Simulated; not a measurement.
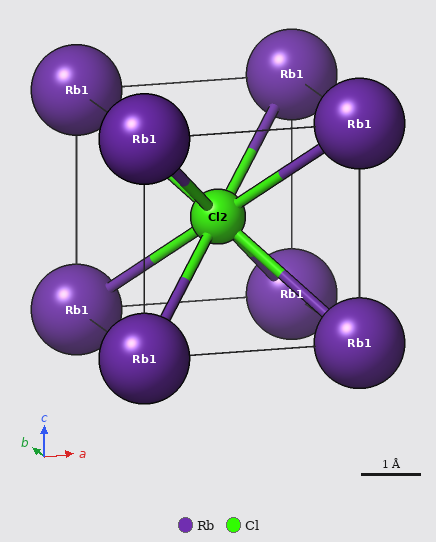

The input geometry (ball-and-stick view of the cell of the calculation, seen slightly off an axis; atoms are numbered from 1 in the order of the input). Near neighbours in the crystal (not all of them lie inside the picture): Rb has 8 Cl at 3.36 Å; Cl has 8 Rb at 3.36 Å.

# Field-gradient calculation, with input and output: RbCl

RbCl (2 atoms in the cell), computed with DFT, PBEsol, PAW with the program's default frozen-core files, scalar-relativistic, no spin polarisation.

The structure derives from a Materials Project entry. Its volume is 0.96 times that of the source entry. It belongs to a series of runs on one base structure; here: functional pbesol, volume scaled by 0.96, PAW files. Figures and captions count atoms from 1; the log counts them from 0 in places.

Input file:
```yaml
crystal:
  lattice:
    - [3.8827751984, 0.0, 0.0]
    - [0.0, 3.8827751984, 0.0]
    - [0.0, 0.0, 3.8827751984]
  atoms:
    - { symbol: Rb, position: [0.0, 0.0, 0.0] }
    - { symbol: Cl, position: [0.5, 0.5, 0.5] }
kpoints:
  mp_grid: { grid: [6, 6, 6] }
scf:
  occupations: { method: fermi_dirac, width: 0.03 }
hamiltonian:
  xc: pbesol
  pseudopotentials: { kind: paw }
output:
  forces: true
  stress: true
  eigenvalues: true
  efg: { contact_densities: true }
  write_density: true
  write_potential: true
  elf: true
  volumetric_format: npy
```

Launch command:
```bash
dft run input.yaml --threads 1 --pin off --max-ram 2048MiB --backend cpu --events-out ev --progress --plain --runs-dir out
```

The program's output:
```
Rb: output.efg is read without spin–orbit coupling, which moves field gradients at and beside such atoms by some per cent and up to a factor of two; PAW files take it under magnetization.noncollinear and magnetization.spin_orbit
Engine: dft, aarch64-unknown-linux-gnu
Pseudopotentials: kind: paw
Pseudopotential: Rb, paw, valence charge 9, recommended cutoff 420 eV (normal), Rb.paw
Pseudopotential: Cl, paw, valence charge 7, recommended cutoff 420 eV (normal), Cl.paw
Functional definition: PBEsol
  exchange = pbesol_x
  correlation = pbesol_c
Crystal: 2 atoms, lattice volume = 58.536 Å³
Basis set: ecut = 420 eV, 1189 PW (Γ), exchange–correlation on 54×54×54 points (8 copies of the dense FFT grid, shifted against one another)
Bands: 12, of which v1, the nominal top of the filled ones, is band 8 counted from 1 (7 counted from 0)
Symmetry: 48 space group operations
Space group: Pm-3m (ITA 221), of the structure as read, at distance tolerance 3.9e-5 Å
k-points: 20 of 216
Non-local potential: Rb, projectors of the file, l = 0: 3, l = 1: 2, l = 2: 2
Non-local potential: Cl, projectors of the file, l = 0: 2, l = 1: 2, l = 2: 2
PAW form: soft (Blöchl's): semilocal exchange-correlation on the pseudo side does not see the compensation charge
PAW frozen core: Rb, regenerated for the run's functional, and the local potential with it (the file was generated under x = pbe(κ = 0.804, μ = 0.2195149727645171), c = pbe(β = 0.06672455060314922))
PAW frozen core: Cl, regenerated for the run's functional, and the local potential with it (the file was generated under x = pbe(κ = 0.804, μ = 0.2195149727645171), c = pbe(β = 0.06672455060314922))
PAW one-centre angular grid: Rb, 110 points (default); XC on 64 Gauss nodes
PAW one-centre angular grid: Cl, 110 points (default); XC on 64 Gauss nodes
Initial density: superposition of atomic densities (neutral atoms: chi_scale 0, normalization atom), corrected by the library's trained network
Initial wavefunctions: pseudopotential atomic-orbital guess
Functional: x = pbesol(κ = 0.804, μ = 0.12345679012345678), c = pbesol(β = 0.046)
SCF iter   1: F=—  HF=-4281.618005 eV  |F-HF|=—  |Δ(HF+E_count)|=         —  Δρ=3.70e-3  dr2=1.27e-2  ethr=1.77e-3  ⟨swp⟩=8.5  Hψ=1727  notcnv=0
preconditioner: auto → none  [insulator: Δε(μ)=4.870 eV  Ē_g=13.878 eV  σ=0.030 eV  W_gap=1.00  n_scr=6 (ndim 8)  ℏωp=18.2 eV  f_vac=0.000  D(μ)=0.00/eV (n_scr^D=0)  ε∞_Penn≈2.7]
SCF iter   2: F=—  HF=-4281.614797 eV  |F-HF|=—  |Δ(HF+E_count)|=   3.21e-3  Δρ=1.16e-3  dr2=5.31e-4  ethr=7.92e-5  ⟨swp⟩=2.7  Hψ=607  notcnv=0
SCF iter   3: F=—  HF=-4281.614720 eV  |F-HF|=—  |Δ(HF+E_count)|=   7.77e-5  Δρ=5.02e-4  dr2=8.92e-5  ethr=3.32e-6  ⟨swp⟩=2.1  Hψ=316  notcnv=0
SCF iter   4: F=—  HF=-4281.614744 eV  |F-HF|=—  |Δ(HF+E_count)|=   2.39e-5  Δρ=1.08e-4  dr2=5.22e-6  ethr=5.58e-7  ⟨swp⟩=1.3  Hψ=282  notcnv=0
iter 5 did not close the SCF: its close was put off for the readings that it lacked (scf_convergence_deferred on its scf_iter line)
SCF iter   5: F=-4281.614745 eV  HF=-4281.614745 eV  |F-HF|=4.03e-8  |Δ(HF+E_count)|=   1.09e-6  Δρ=1.09e-5  dr2=6.73e-8  ethr=3.27e-8  ⟨swp⟩=2.0  Hψ=360  notcnv=0
SCF iter   6: F=-4281.614745 eV  HF=-4281.614745 eV  |F-HF|=9.48e-10  |Δ(HF+E_count)|=   4.90e-8  Δρ=9.79e-7  dr2=2.96e-10  ethr=4.21e-10  ⟨swp⟩=6.5  Hψ=1548  notcnv=0
SCF 1 converged in 6 iterations: F = -4281.614745 eV  dr2 = 2.96e-10
  greatest PAW one-centre occupation: 0.973 electrons in one spin orbital (limit 2), on the Rb atom at site 0 (counted from 0), in its partial waves of l = 0
```

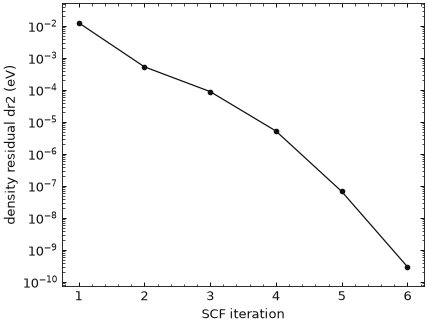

Convergence of the self-consistent field: density residual dr2 against the SCF iteration. The residual falls at every step.

```
SCF converged after 6 iterations
Free energy (F): -4281.614745 eV
Harris-Foulkes:  -4281.614745 eV  (|F-HF|=9.48e-10)
Internal energy: -4281.614745 eV  (E = F + TS)
E sigma→0 (E₀):  -4281.614745 eV
Fermi energy:    5.373779 eV
--- Per-component energies (eV) ---
  E_band       = -82.539506
  E_kinetic    = 354.553211
  E_local      = -696.422814  (includes V_loc(G=0)·N_el)
  E_nonlocal   = 203.534964
  E_hartree    = 175.048582
  E_xc         = -236.147831
  E_vxc        = -258.873618  (∫ρ·V_xc dr)
  E_paw        = -3211.062079  (= ΣΔE_a)
  E_vpaw       = -35.428636  (= ΣTr[D̂ρ^β])
  E_aug_tail   = 0.000091  (compensation charges beyond the density's cutoff)
  E_ewald      = -871.320972
  E_core_change = 0.202103  (= ΣΔE_core)
  E_smearing   = -0.000000  (= −TS)
  E_closure    = 0.000000  (closes the sum)
  Σ components = -4281.614745   (vs F -4281.614745, Δ=0.00e0)
--- Forces (eV/Å), atoms counted from 1 ---
  atom   1  Rb    -0.00000000     0.00000000     0.00000000
  atom   2  Cl     0.00000000    -0.00000000     0.00000000
  max |Σ_I F_I| component: 1.22e-30 eV/Å
--- Stress (GPa, compression-positive) ---
        0.067410       0.000000       0.000000
        0.000000       0.067410       0.000000
        0.000000       0.000000       0.067410
  P = ⅓ Tr σ = 0.0674 GPa (0.674 kbar)
--- PAW observables at the nuclei: V_zz in 10²¹ V/m², potentials from the cell's mean, atoms counted from 1 ---
  atom   1  Rb V_zz =    +0.000000   η = 0.0000   by run symmetry: forbidden
            electrostatic potential = -5304.717267 V   contact ρ = 361342.773991 e/Å³
  atom   2  Cl V_zz =    -0.000000   η = 0.0000   by run symmetry: forbidden
            electrostatic potential = -1775.226772 V   contact ρ = 24016.365522 e/Å³
--- Band table (eV; the first three rows and the last of 20) ---
  k-point 0: bands = ["-21.5489", "-9.5623", "-5.4553", "-5.4553", "-5.4553", "2.7812", "2.7812", "2.7812", "7.8243", "8.9340", "8.9340", "13.9157"]
  k-point 1: bands = ["-21.5380", "-9.5699", "-5.5217", "-5.4346", "-5.4346", "2.3002", "2.7485", "2.7485", "8.5111", "9.1661", "9.5805", "13.7429"]
  k-point 2: bands = ["-21.5163", "-9.5899", "-5.6352", "-5.3927", "-5.3927", "1.5373", "2.6802", "2.6802", "9.8082", "9.9647", "10.8981", "13.4958"]
  k-point 19: bands = ["-21.4293", "-9.2119", "-5.8223", "-5.8223", "-5.8223", "1.5271", "1.5271", "1.5271", "12.5461", "12.5461", "12.5461", "12.7375"]
```

File rho_z.tsv:
```
# z_ang	rho[e/angstrom^3]
# format = dft-planar-average/11
# lattice	3.882775198	0.000000000	0.000000000
# lattice	0.000000000	3.882775198	0.000000000
# lattice	0.000000000	0.000000000	3.882775198
# sites	2
# site	37	0.000000000	0.000000000	0.000000000
# site	17	1.941387599	1.941387599	1.941387599
0.000000	3.786891e-1
0.143806	3.752593e-1
0.287613	3.593014e-1
0.431419	3.224890e-1
0.575226	2.680102e-1
0.719032	2.121165e-1
0.862839	1.730645e-1
1.006645	1.614960e-1
1.150452	1.792159e-1
1.294258	2.210039e-1
1.438065	2.715634e-1
1.581871	3.092073e-1
1.725678	3.237643e-1
1.869484	3.241694e-1
2.013291	3.241694e-1
2.157097	3.237643e-1
2.300904	3.092073e-1
2.444710	2.715634e-1
2.588517	2.210039e-1
2.732323	1.792159e-1
2.876130	1.614960e-1
3.019936	1.730645e-1
3.163743	2.121165e-1
3.307549	2.680102e-1
3.451356	3.224890e-1
3.595162	3.593014e-1
3.738969	3.752593e-1
```

File v_z.tsv:
```
# z_ang	v_es[eV]	v_tot[eV]
# format = dft-planar-average/11
# xc	pbesol
# density_cutoff_ev	1680
# datasets	Rb=:simpson_from_first_knot:soft:shift=-820008	Cl=:simpson_from_first_knot:soft:shift=-342430
# lattice	3.882775198	0.000000000	0.000000000
# lattice	0.000000000	3.882775198	0.000000000
# lattice	0.000000000	0.000000000	3.882775198
# sites	2
# site	37	0.000000000	0.000000000	0.000000000
# site	17	1.941387599	1.941387599	1.941387599
0.000000	-6.798043e0	-1.605789e1
0.143806	-6.038492e0	-1.512674e1
0.287613	-3.960949e0	-1.285838e1
0.431419	-1.114218e0	-9.839423e0
0.575226	1.758563e0	-6.740152e0
0.719032	4.031906e0	-4.260554e0
0.862839	5.445571e0	-2.693776e0
1.006645	6.107994e0	-1.986705e0
1.150452	6.088247e0	-2.076000e0
1.294258	5.355357e0	-3.002574e0
1.438065	4.226093e0	-4.377540e0
1.581871	3.116162e0	-5.769203e0
1.725678	2.273886e0	-6.820932e0
1.869484	1.820693e0	-7.525593e0
2.013291	1.820693e0	-7.525593e0
2.157097	2.273886e0	-6.820932e0
2.300904	3.116162e0	-5.769203e0
2.444710	4.226093e0	-4.377540e0
2.588517	5.355357e0	-3.002574e0
2.732323	6.088247e0	-2.076000e0
2.876130	6.107994e0	-1.986705e0
3.019936	5.445571e0	-2.693776e0
3.163743	4.031906e0	-4.260554e0
3.307549	1.758563e0	-6.740152e0
3.451356	-1.114218e0	-9.839423e0
3.595162	-3.960949e0	-1.285838e1
3.738969	-6.038492e0	-1.512674e1
```

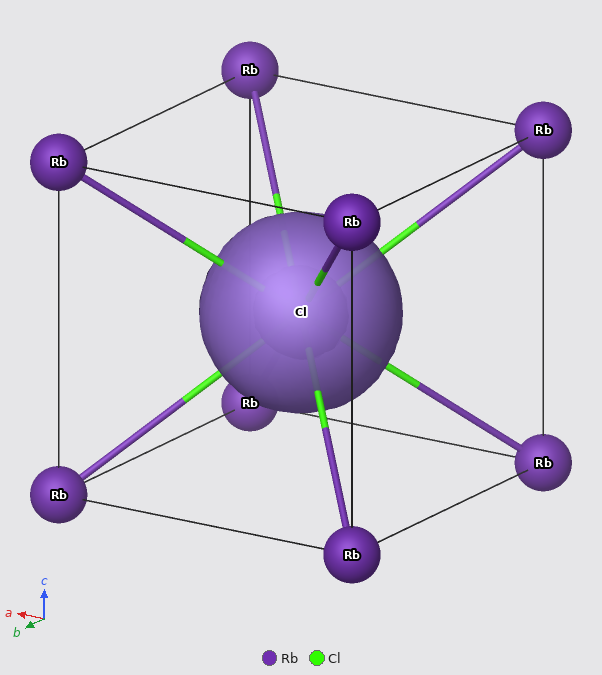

Isosurface of the electron localisation function at 0.8 (purple), seen at an oblique angle. Only the valence region is drawn (cores and ρ < 0.01 e/Å³ removed). Sticks mark near contacts. The outline is the cell set on symmetry axes. Values along the shortest contacts: Rb–Cl (3.36 Å): the ELF is about 0.05 at the midpoint, which marks ionic bonding with no shared pair. The fields are those of the smooth PAW valence density.

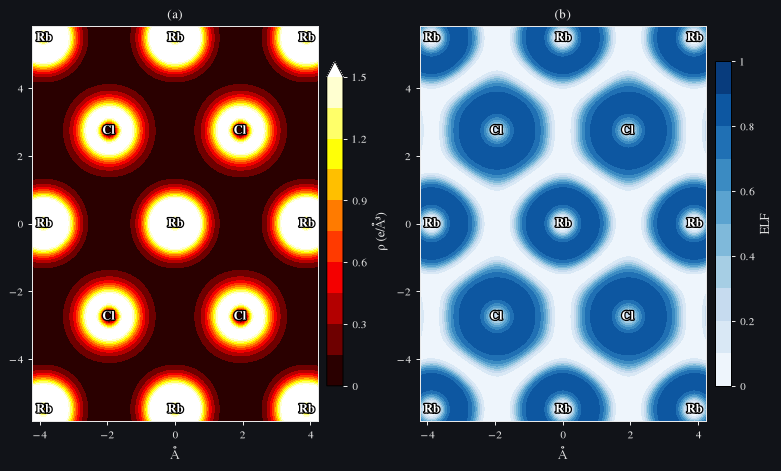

(a) valence charge density (pseudo); (b) electron localisation function on the (011) plane of the conventional cell. The plane passes through Rb and Cl nuclei. Rb–Cl (3.36 Å): the density is about 0.07 e/Å³ at the midpoint; the ELF is about 0.05 at the midpoint (two separate closed shells). Away from the nuclei the density in this plane falls to 0.02 e/Å³ at its lowest. The strong features right at Rb lie inside the PAW spheres (semicore, d or f shells) and say nothing about bonding.

Key numbers:

```csv
quantity,value
outcome,converged
space group (tolerance 0.01 Å),Pm-3m (221)
electrons treated,16
free energy,−4281.6147 eV
Fermi energy,5.374 eV
gap on the k-point mesh,4.95 eV
pressure,0.07 GPa
field gradient V_zz (10²¹ V/m²),zero at all sites
largest force (length of the vector),under 0.001 eV/Å
hardware,"1 thread of an Arm (aarch64) CPU, shared host"
wall time,2.7 s
peak memory,0.32 GiB
```

Notes:

The program warns: the field gradients leave out spin–orbit coupling.
